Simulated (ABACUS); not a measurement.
Electronic-structure run of FeSb2 (part 2 of 2)

FeSb2 (Pnnm, 6 atoms in the cell); Kohn-Sham DFT of a periodic cell, r2SCAN, SG15 ONCV 1.2 PBE, spin-polarised (ABACUS 3.10.1); cutoff 1414.99 eV, fermi-dirac of 0.05 eV, collinear spins. The structure derives from an entry of the Crystallography Open Database. It belongs to a series of runs on one base structure; here: bands on the converged density.

Geometry of the input (Å; fractional positions):
```
5.8230  0.0000  0.0000
0.0000  6.5230  0.0000
0.0000  0.0000  3.1940
Sb 0.3118  0.1437  0.5000
Sb 0.6882  0.8563  0.5000
Sb 0.8118  0.3563  0.0000
Sb 0.1882  0.6437  0.0000
Fe 0.5000  0.5000  0.5000
Fe 0.0000  0.0000  0.0000
```

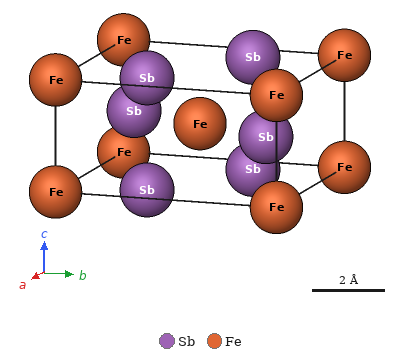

Figure 1. The structure (spheres-only view of the cell of the calculation, seen slightly off an axis). An atom can appear more than once, as a periodic image.

Log, continued:
```
 STATE ENERGY(eV) AND OCCUPATIONS    NSPIN == 2
SPIN UP :
 1/19 kpoint (Cartesian) = 0.0000 0.0000 0.0000 (14669 pws)
       1       -75.8588      0.0131579
       2       -75.7920      0.0131579
       3       -41.4661      0.0131579
       4       -41.4649      0.0131579
       5       -41.3341      0.0131579
       6       -41.3334      0.0131579
       7       -40.8566      0.0131579
       8       -40.8558      0.0131579
       9       -12.7286      0.0131579
      10       -12.7181      0.0131579
      11       -12.6217      0.0131579
      12       -12.6164      0.0131579
      13       -12.5969      0.0131579
      14       -12.5916      0.0131579
      15       -12.5815      0.0131579
      16       -12.5713      0.0131579
      17       -12.5673      0.0131579
      18       -12.5562      0.0131579
      19       -12.5506      0.0131579
      20       -12.5352      0.0131579
      21       -12.5297      0.0131579
      22       -12.5164      0.0131579
      23       -12.5102      0.0131579
      24       -12.5082      0.0131579
      25       -12.4955      0.0131579
      26       -12.4857      0.0131579
      27       -12.4829      0.0131579
      28       -12.4620      0.0131579
      29        2.63755      0.0131579
      30        5.30468      0.0131579
      31        5.77856      0.0131579
      32        6.20925      0.0131579
      33        9.53845      0.0131579
      34        10.4836      0.0131579
      35        11.5330      0.0131579
      36        12.0314      0.0131579
      37        12.2104      0.0131579
      38        12.4090      0.0131579
      39        12.6498      0.0131579
      40        12.7089      0.0131579
      41        12.8228      0.0131579
      42        13.0489      0.0131579
      43        13.0911      0.0131579
      44        13.1913      0.0131579
      45        13.3109      0.0131579
      46        13.6945      0.0131579
      47        15.2204      0.0131579
      48        17.8849    4.48745e-17
      49        19.2650    4.61820e-29
      50        19.7647    2.10669e-33
      51        20.3167    3.38148e-38
      52        20.7353    7.83257e-42
      53        21.5609    5.27226e-49
      54        21.9171    4.25295e-52
      55        22.0360    3.94467e-53
      56        23.5017    7.32670e-66
      57        23.5924    1.19342e-66
      58        25.7631    1.67045e-85
      59        26.0114    1.16388e-87
      60        26.2805        0.00000
      61        26.4597        0.00000
      62        26.6936        0.00000
      63        26.9619        0.00000
      64        27.3692        0.00000
      65        27.7032        0.00000

 2/19 kpoint (Cartesian) = 0.0000 0.0000 0.026091 (14645 pws)
       1       -75.8587      0.0131579
       2       -75.7920      0.0131579
       3       -41.4671      0.0131579
       4       -41.4660      0.0131579
       5       -41.3340      0.0131579
       6       -41.3333      0.0131579
       7       -40.8566      0.0131579
       8       -40.8557      0.0131579
       9       -12.7221      0.0131579
      10       -12.7121      0.0131579
      11       -12.6118      0.0131579
      12       -12.6063      0.0131579
      13       -12.6011      0.0131579
      14       -12.5885      0.0131579
      15       -12.5764      0.0131579
      16       -12.5740      0.0131579
      17       -12.5665      0.0131579
      18       -12.5587      0.0131579
      19       -12.5507      0.0131579
      20       -12.5389      0.0131579
      21       -12.5331      0.0131579
      22       -12.5190      0.0131579
      23       -12.5126      0.0131579
      24       -12.5090      0.0131579
      25       -12.4989      0.0131579
      26       -12.4842      0.0131579
      27       -12.4825      0.0131579
      28       -12.4618      0.0131579
      29        2.74245      0.0131579
      30        5.39158      0.0131579
      31        5.86706      0.0131579
      32        6.29068      0.0131579
      33        9.65663      0.0131579
      34        10.5617      0.0131579
      35        11.5882      0.0131579
      36        11.9526      0.0131579
      37        12.2445      0.0131579
      38        12.4026      0.0131579
      39        12.4649      0.0131579
      40        12.7481      0.0131579
      41        12.8629      0.0131579
      42        13.1411      0.0131579
      43        13.2006      0.0131579
      44        13.2805      0.0131579
      45        13.3075      0.0131579
      46        13.7082      0.0131579
      47        15.2013      0.0131579
      48        17.0554    7.19168e-10
      49        19.0967    1.33661e-27
      50        19.6291    3.17456e-32
      51        20.0689    4.80603e-36
      52        20.4021    6.13097e-39
      53        20.7054    1.42373e-41
      54        20.8393    9.76634e-43
      55        22.1892    1.84176e-54
      56        23.3078    3.54203e-64
      57        24.5894    2.61367e-75
      58        25.2779    2.73498e-81
      59        26.2068    2.33881e-89
      60        26.4528        0.00000
      61        26.7894        0.00000
      62        26.7959        0.00000
      63        26.8529        0.00000
      64        27.4826        0.00000
      65        27.9627        0.00000

 3/19 kpoint (Cartesian) = 0.0000 0.0000 0.052181 (14649 pws)
       1       -75.8585      0.0131579
       2       -75.7918      0.0131579
       3       -41.4699      0.0131579
       4       -41.4688      0.0131579
       5       -41.3338      0.0131579
       6       -41.3331      0.0131579
       7       -40.8563      0.0131579
       8       -40.8555      0.0131579
       9       -12.7060      0.0131579
      10       -12.6977      0.0131579
      11       -12.6100      0.0131579
      12       -12.5901      0.0131579
      13       -12.5867      0.0131579
      14       -12.5794      0.0131579
      15       -12.5697      0.0131579
      16       -12.5650      0.0131579
      17       -12.5631      0.0131579
      18       -12.5629      0.0131579
      19       -12.5512      0.0131579
      20       -12.5483      0.0131579
      21       -12.5418      0.0131579
      22       -12.5255      0.0131579
      23       -12.5241      0.0131579
      24       -12.5078      0.0131579
      25       -12.5058      0.0131579
      26       -12.4820      0.0131579
      27       -12.4807      0.0131579
      28       -12.4615      0.0131579
      29        3.05548      0.0131579
      30        5.64292      0.0131579
      31        6.12877      0.0131579
      32        6.53022      0.0131579
      33        10.0055      0.0131579
      34        10.7837      0.0131579
      35        11.7309      0.0131579
      36        11.7955      0.0131579
      37        12.2360      0.0131579
      38        12.3287      0.0131579
      39        12.3373      0.0131579
      40        12.7361      0.0131579
      41        12.8169      0.0131579
      42        13.2175      0.0131579
      43        13.2917      0.0131579
      44        13.4677      0.0131579
      45        13.6691      0.0131579
      46        13.7342      0.0131579
      47        14.9417      0.0131579
      48        15.7998      0.0131549
      49        17.9430    1.40344e-17
      50        18.4558    4.92973e-22
      51        18.9778    1.44161e-26
      52        19.5077    3.60145e-31
      53        20.2119    2.75214e-37
      54        20.5956    1.27874e-40
      55        22.2363    7.17692e-55
      56        22.4841    5.05801e-57
      57        24.3289    4.78924e-73
      58        25.5334    1.65207e-83
      59        25.5915    5.16277e-84
      60        25.7614    1.72797e-85
      61        25.8822    1.54052e-86
      62        26.8283        0.00000
      63        26.9545        0.00000
      64        27.6442        0.00000
      65        27.9114        0.00000

 4/19 kpoint (Cartesian) = 0.0000 0.0000 0.078272 (14630 pws)
       1       -75.8583      0.0131579
       2       -75.7916      0.0131579
       3       -41.4738      0.0131579
       4       -41.4726      0.0131579
       5       -41.3335      0.0131579
       6       -41.3328      0.0131579
       7       -40.8560      0.0131579
       8       -40.8551      0.0131579
       9       -12.6886      0.0131579
      10       -12.6830      0.0131579
      11       -12.6199      0.0131579
      12       -12.6036      0.0131579
      13       -12.5750      0.0131579
      14       -12.5701      0.0131579
      15       -12.5615      0.0131579
      16       -12.5549      0.0131579
      17       -12.5534      0.0131579
      18       -12.5482      0.0131579
      19       -12.5438      0.0131579
      20       -12.5415      0.0131579
      21       -12.5393      0.0131579
      22       -12.5392      0.0131579
      23       -12.5302      0.0131579
      24       -12.5192      0.0131579
      25       -12.5011      0.0131579
      26       -12.4821      0.0131579
      27       -12.4758      0.0131579
      28       -12.4610      0.0131579
      29        3.57005      0.0131579
      30        6.01942      0.0131579
      31        6.54849      0.0131579
      32        6.90889      0.0131579
      33        10.5647      0.0131579
      34        11.0854      0.0131579
      35        11.6257      0.0131579
      36        11.8917      0.0131579
      37        11.9559      0.0131579
      38        12.0327      0.0131579
      39        12.4393      0.0131579
      40        12.6715      0.0131579
      41        12.7420      0.0131579
      42        13.2155      0.0131579
      43        13.2614      0.0131579
      44        13.7005      0.0131579
      45        13.9394      0.0131579
      46        13.9993      0.0131579
      47        14.0859      0.0131579
      48        15.5645      0.0131579
      49        16.4549    0.000117197
      50        17.0380    1.01772e-09
      51        17.2291    2.22642e-11
      52        18.9514    2.44370e-26
      53        20.0151    1.41037e-35
      54        20.6516    4.17543e-41
      55        21.0637    1.09811e-44
      56        22.8908    1.48317e-60
      57        23.4409    2.47200e-65
      58        23.9143    1.90820e-69
      59        24.7902    4.70628e-77
      60        24.9889    8.85294e-79
      61        25.3653    4.76343e-82
      62        27.2026        0.00000
      63        27.9272        0.00000
      64        28.0125        0.00000
      65        28.7033        0.00000

 5/19 kpoint (Cartesian) = 0.0000 0.0000 0.10436 (14654 pws)
       1       -75.8581      0.0131579
       2       -75.7914      0.0131579
       3       -41.4776      0.0131579
       4       -41.4764      0.0131579
       5       -41.3332      0.0131579
       6       -41.3325      0.0131579
       7       -40.8556      0.0131579
       8       -40.8548      0.0131579
       9       -12.6762      0.0131579
      10       -12.6741      0.0131579
      11       -12.6276      0.0131579
      12       -12.6177      0.0131579
      13       -12.5833      0.0131579
      14       -12.5750      0.0131579
      15       -12.5664      0.0131579
      16       -12.5643      0.0131579
      17       -12.5574      0.0131579
      18       -12.5548      0.0131579
      19       -12.5427      0.0131579
      20       -12.5317      0.0131579
      21       -12.5208      0.0131579
      22       -12.5177      0.0131579
      23       -12.5048      0.0131579
      24       -12.5031      0.0131579
      25       -12.4947      0.0131579
      26       -12.4829      0.0131579
      27       -12.4684      0.0131579
      28       -12.4592      0.0131579
      29        4.26847      0.0131579
      30        6.40031      0.0131579
      31        7.08398      0.0131579
      32        7.37495      0.0131579
      33        10.8485      0.0131579
      34        11.2943      0.0131579
      35        11.4540      0.0131579
      36        11.7125      0.0131579
      37        11.8202      0.0131579
      38        11.9071      0.0131579
      39        12.3940      0.0131579
      40        12.6096      0.0131579
      41        12.6829      0.0131579
      42        13.1674      0.0131579
      43        13.3044      0.0131579
      44        13.5293      0.0131579
      45        13.7112      0.0131579
      46        13.8434      0.0131579
      47        14.2537      0.0131579
      48        15.4501      0.0131579
      49        15.6680      0.0131577
      50        16.0683      0.0125450
      51        16.4819    6.85681e-05
      52        17.8960    3.58893e-17
      53        19.4110    2.48940e-30
      54        20.1798    5.23043e-37
      55        20.3090    3.94541e-38
      56        22.3072    1.73804e-55
      57        23.1211    1.48179e-62
      58        23.4081    4.76677e-65
      59        24.5804    3.12930e-75
      60        24.9982    7.35621e-79
      61        25.6990    6.01711e-85
      62        27.0110        0.00000
      63        27.2418        0.00000
      64        28.5094        0.00000
      65        28.5450        0.00000

 6/19 kpoint (Cartesian) = 0.0000 0.0000 0.13045 (14648 pws)
       1       -75.8579      0.0131579
       2       -75.7912      0.0131579
       3       -41.4804      0.0131579
       4       -41.4792      0.0131579
       5       -41.3329      0.0131579
       6       -41.3323      0.0131579
       7       -40.8554      0.0131579
       8       -40.8546      0.0131579
       9       -12.6710      0.0131579
      10       -12.6706      0.0131579
      11       -12.6313      0.0131579
      12       -12.6275      0.0131579
      13       -12.5888      0.0131579
      14       -12.5845      0.0131579
      15       -12.5714      0.0131579
      16       -12.5666      0.0131579
      17       -12.5665      0.0131579
      18       -12.5619      0.0131579
      19       -12.5447      0.0131579
      20       -12.5391      0.0131579
      21       -12.5017      0.0131579
      22       -12.4999      0.0131579
      23       -12.4858      0.0131579
      24       -12.4857      0.0131579
      25       -12.4833      0.0131579
      26       -12.4831      0.0131579
      27       -12.4560      0.0131579
      28       -12.4529      0.0131579
      29        5.10397      0.0131579
      30        6.47081      0.0131579
      31        7.62447      0.0131579
      32        7.79876      0.0131579
      33        10.3129      0.0131579
      34        11.3031      0.0131579
      35        11.3391      0.0131579
      36        11.5399      0.0131579
      37        11.9595      0.0131579
      38        12.1386      0.0131579
      39        12.3036      0.0131579
      40        12.5878      0.0131579
      41        12.6670      0.0131579
      42        13.0210      0.0131579
      43        13.3437      0.0131579
      44        13.4749      0.0131579
      45        13.5496      0.0131579
      46        13.6076      0.0131579
      47        13.8075      0.0131579
      48        14.8285      0.0131579
      49        15.9012      0.0131352
      50        16.1977     0.00797794
      51        16.8375    5.61385e-08
      52        16.8960    1.74426e-08
      53        18.5574    6.46257e-23
      54        19.2581    5.29608e-29
      55        19.9124    1.09967e-34
      56        20.9871    5.08904e-44
      57        23.5340    3.83636e-66
      58        24.1509    1.68351e-71
      59        25.1057    8.56661e-80
      60        25.6161    3.16082e-84
      61        25.6224    2.78448e-84
      62        26.2812        0.00000
      63        26.4010        0.00000
      64        27.8889        0.00000
      65        28.2607        0.00000

[... levels at 32 further k points ...]

 --------------------------------------------
 !FINAL_ETOT_IS -14081.40343152839 eV
 --------------------------------------------

 Output bands in file: OUT.FeSb2/BANDS_1.dat

 Output bands in file: OUT.FeSb2/BANDS_2.dat
```

Standard output:
```
ABACUS v3.10.1

               Atomic-orbital Based Ab-initio Computation at UStc

 dft_functional readin is: MGGA_X_R2SCAN+MGGA_C_R2SCAN
 dft_functional in pseudopot file is: PBE
 Please make sure this is what you need
 dft_functional readin is: MGGA_X_R2SCAN+MGGA_C_R2SCAN
 dft_functional in pseudopot file is: PBE
 Please make sure this is what you need

%%%%%%%%%%%%%%%%%%%%%%%%%%%%%%%%%%%%%%%%%%%%%%%%%%%%%%%%%%%%%%%%%%%%%%%%%%%%%%%%%%%%%%%%%%%%%%%%%%%%%%%%%
 Warning: the number of valence electrons in pseudopotential > 5 for Sb: [Kr] 4d10 5s2 5p3
 Warning: the number of valence electrons in pseudopotential > 8 for Fe: [Ar] 3d6 4s2
 Pseudopotentials with additional electrons can yield (more) accurate outcomes, but may be less efficient.
 If you're confident that your chosen pseudopotential is appropriate, you can safely ignore this warning.
%%%%%%%%%%%%%%%%%%%%%%%%%%%%%%%%%%%%%%%%%%%%%%%%%%%%%%%%%%%%%%%%%%%%%%%%%%%%%%%%%%%%%%%%%%%%%%%%%%%%%%%%%

 UNIFORM GRID DIM        : 72 * 81 * 40
 UNIFORM GRID DIM(BIG)   : 72 * 81 * 40
func,idMGGA_X_R2SCAN 497
func,idMGGA_C_R2SCAN 498
 ---------------------------------------------------------
 ---------------------------------------------------------
 SPIN    KPOINTS         PROCESSORS  THREADS
 2       152             4           4
 ---------------------------------------------------------
 Use plane wave basis
 ---------------------------------------------------------
 ELEMENT NATOM       XC
 Sb      4
 Fe      2
 ---------------------------------------------------------
 Initial plane wave basis and FFT box
 ---------------------------------------------------------
 -------------------------------------------
 NONSELF-CONSISTENT :
 -------------------------------------------
 START CHARGE      : file
 ITER      TMAG       AMAG        ETOT/eV          EDIFF/eV         DRHO         DKIN     TIME/s
 DA1      4.04e+00   5.87e+00  -1.40814034e+04   0.00000000e+00   0.0000e+00   0.0000e+00 395.04
```

Results in brief:

- outcome: converged
- space group (tolerance 0.01 Å): Pnnm (58)
- electrons treated: 92
- Fermi energy: 16.204 eV
- net moment of the cell: 4.04 μB
- integrated absolute moment: 5.87 μB
- wall time: 6.6 min (CPU time 27 min)
- peak memory: 3.6 GiB

Hardware used: 4 MPI ranks of AMD EPYC 9R45 (Zen 5). The host was shared with other jobs.
